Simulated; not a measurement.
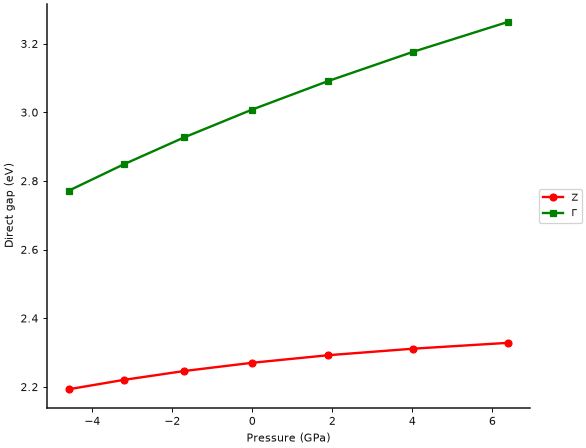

Direct gap at each named k point.

System: BiOBr, space group P4/nmm (No. 129), 6 atoms in the cell. The cell is scaled at fixed shape and fractional positions. At 20.64 Å³/atom, a = 3.916 Å, c = 8.077 Å (tetragonal axes). Method: PBEsol, built-in PAW, no spin polarisation, no spin-orbit coupling, 7×7×4 k mesh, 420 eV cutoff, Fermi-Dirac smearing of 0.05 eV.

Question: How does each gap move from −4.6 GPa to 6.4 GPa?

Answer: Z rises by 0.14 eV and Γ rises by 0.49 eV.

Question: What are the pressure coefficients?

Answer: Straight lines through the points have slopes of +12 at Z and +45 at Γ (meV per GPa).

The values:
| pressure | Z (eV) | Γ (eV) | volume (Å³/atom) |
| --- | --- | --- | --- |
| −4.6 GPa | 2.19 | 2.77 | 21.88 |
| −3.2 GPa | 2.22 | 2.85 | 21.47 |
| −1.7 GPa | 2.25 | 2.93 | 21.06 |
| 0.0 GPa | 2.27 | 3.01 | 20.64 |
| 1.9 GPa | 2.29 | 3.09 | 20.23 |
| 4.0 GPa | 2.31 | 3.18 | 19.82 |
| 6.4 GPa | 2.33 | 3.26 | 19.40 |

The smallest gap over all k points computed is 2.05, 2.06, 2.07, 2.08, 2.09, 2.09 and 2.08 eV in turn; it lies up to 0.24 eV under the lowest value plotted. Spin-orbit coupling is left out, which matters for Bi and Br. The PAW data sets were made with another functional. A mesh with an odd division misses points of the zone boundary, where a smaller gap can lie.

Timing: 7 timed runs behind this (PBEsol single point; inputs of 6 atoms) took 4.9 to 7.5 s of wall time each (median 5.9 s), on one thread of Intel Xeon at 2.3 GHz. Launch command: `dft run input.yaml --threads 1 --pin off --max-ram 3584MiB --backend cpu --events-out ev --progress --plain --runs-dir out`. The hosts were shared, so the times are rough. The program was a development build.
